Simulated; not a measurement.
Here is a crystal structure:

```yaml
crystal:
  lattice:
    - [5.81024, 0.00000, 0.00000]
    - [0.00000, 5.84449, 0.00000]
    - [0.00000, 0.00000, 5.81049]
  atoms:
    - { symbol: In, position: [0.50000, 0.22059, 0.25000] }
    - { symbol: In, position: [0.50000, 0.77941, 0.75000] }
    - { symbol: P, position: [0.50000, 0.72279, 0.25000] }
    - { symbol: P, position: [0.50000, 0.27721, 0.75000] }
    - { symbol: In, position: [0.00000, 0.72059, 0.25000] }
    - { symbol: In, position: [0.00000, 0.27941, 0.75000] }
    - { symbol: P, position: [0.00000, 0.22280, 0.25000] }
    - { symbol: P, position: [0.00000, 0.77721, 0.75000] }
```

### Characterise the structure given above.

Chemical formula InP. The atoms follow space group Cmcm (No. 63); the Bravais lattice is base-centred orthorhombic. Counting shared atoms by their share gives 4 In, 4 P, or 8 atoms. Each In atom has six P in a distorted octahedral arrangement at 2.91 to 2.94 Å around it. The neighbours of P are six In in a distorted octahedral arrangement at 2.91 to 2.94 Å. The bonds build a three-dimensional framework.

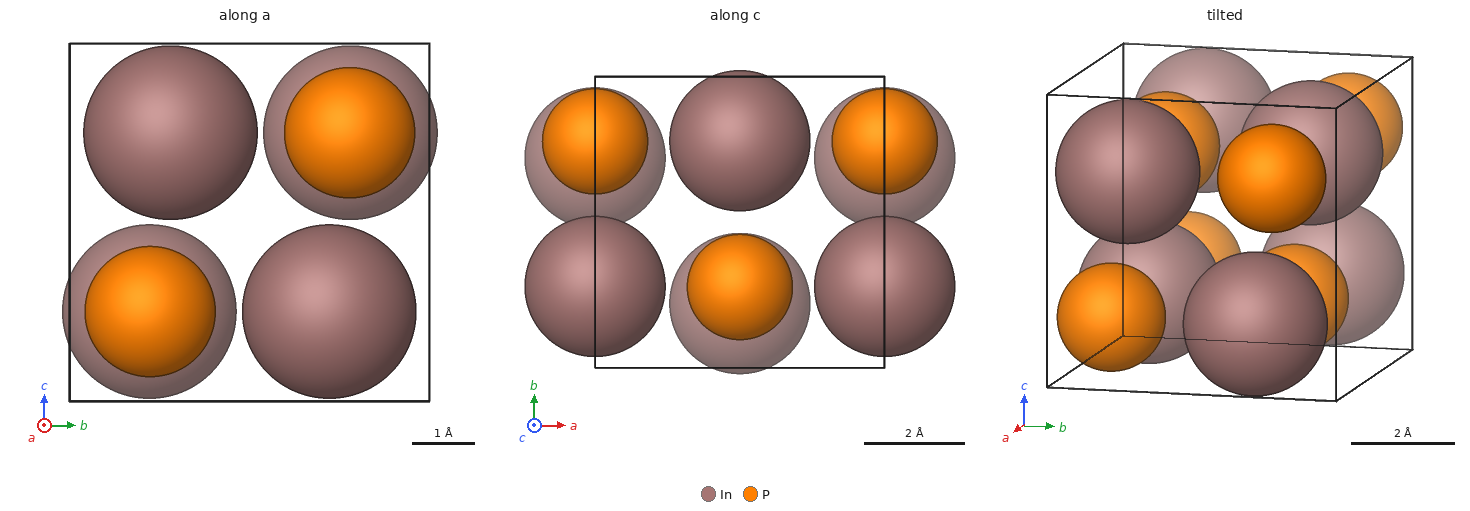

This space-filling model is shown along the a axis, along the c axis and slightly off an axis. The conventional unit cell is drawn as a box. Colours: indium brown, phosphorus orange.

It derives from a structure listed in the Materials Project, with elements exchanged, so it need not be a known form of the compound. The cell was then strained or its atoms displaced on purpose. A calculation with the program used it as input.

At this level of theory the cell isn't at rest (stretched, at -8 GPa), so its distances can differ from those at equilibrium, the more so the softer the solid.

The PBE single point behind this (4 atoms in its input) needed 23 s on one thread (processor not recorded). The program was a development build.
